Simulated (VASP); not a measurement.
**Zn5Cd2S8 (cell with a defect): density, localisation and related maps**

Input

```
  ALGO = Fast
  EDIFF = 1E-7
  ENCUT = 520
  GGA = PE
  ISIF = 2
  ISMEAR = 0
  LASPH = T
  LCHARG = T
  LELF = T
  LREAL = Auto
  LVHAR = T
  LWAVE = F
  NBANDS = 79
  NELM = 100
  PREC = Accurate
  SIGMA = 0.05
```

Run with:

```sh
cat potpaw_PBE.64/Zn/POTCAR potpaw_PBE.64/Cd/POTCAR potpaw_PBE.64/S/POTCAR > POTCAR
mpirun -np 1 vasp_std > vasp.out
```

Theory: Kohn-Sham DFT of a periodic cell, PBE, VASP PAW PBE potentials, recommended in VASP 6.6.1.

In a PAW calculation such maps are meaningful between the atoms, not at the nuclei.

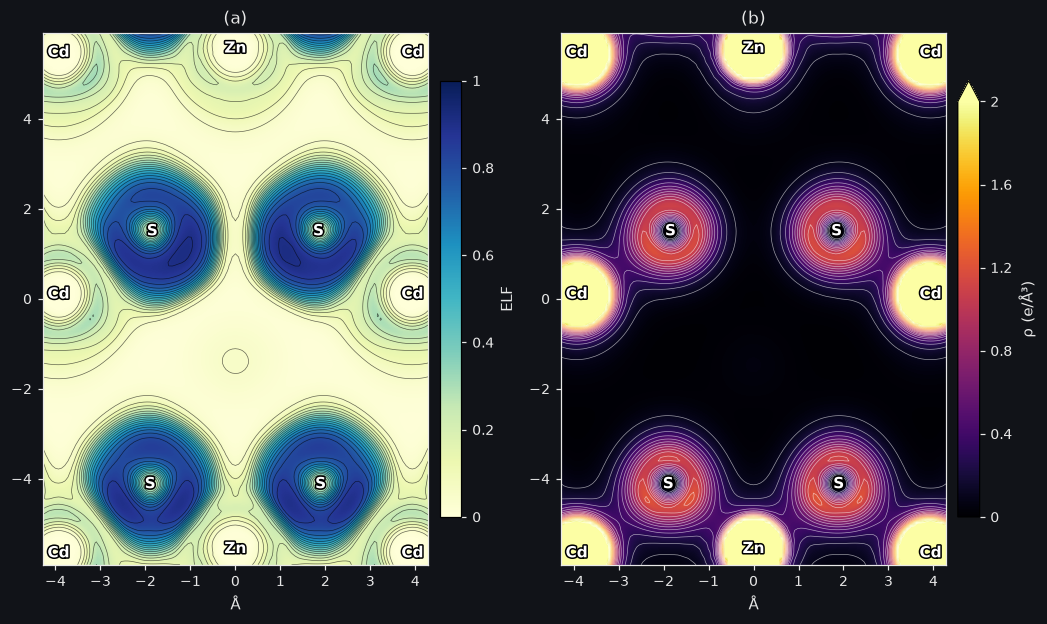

Figure 1. (a) ELF; (b) valence electron density on the (11̄0) plane of the calculation cell.

**Describe what can be read from this map.**

- The plane passes through Zn, Cd and S nuclei.
- Cd–S (2.52 Å): ρ is about 0.42 e/Å³ halfway; the ELF peaks at about 0.85 in the valence shell of S, 0.8 Å from its nucleus, and is about 0.35 at the midpoint.
- Zn–S (2.38 Å): ρ is about 0.48 e/Å³ halfway; the ELF peaks at about 0.90 in the valence shell of S, 0.8 Å from its nucleus, and is about 0.55 at the midpoint.
- Between the atoms the lowest density in this plane is 0.01 e/Å³.
- The ELF also peaks beside S, away from the bonds: lone-pair regions.

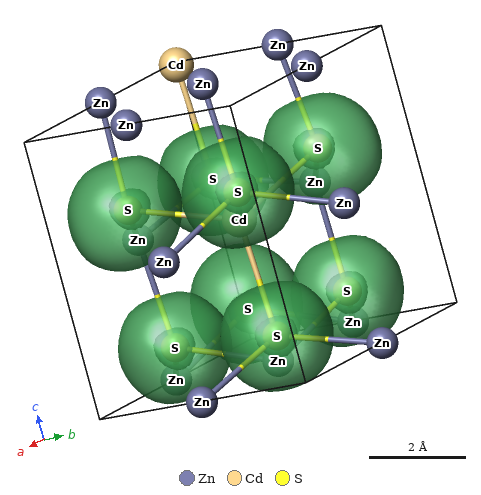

Figure 2. Isosurface of the ELF at 0.7 (green), seen slightly off an axis. Only the valence region is drawn (cores and ρ < 0.01 e/Å³ removed). Sticks mark near contacts.

**Where are the electrons localised?**

At this value the surface marks out eight regions wrapped around S (the valence shell of each), counted in one cell of 15 atoms. Any copies at cell faces, edges or corners count once. Along the contacts the grid gives the following. Zn–S (2.33 Å): the ELF peaks at about 0.90 in the valence shell of S, 0.8 Å from its nucleus, and is about 0.55 at the midpoint.

The PBE single point behind this (15 atoms in its input) needed 9.4 min on one MPI rank of Intel Xeon Platinum 8559C (Emerald Rapids). The host was shared with other jobs, which can slow a run.
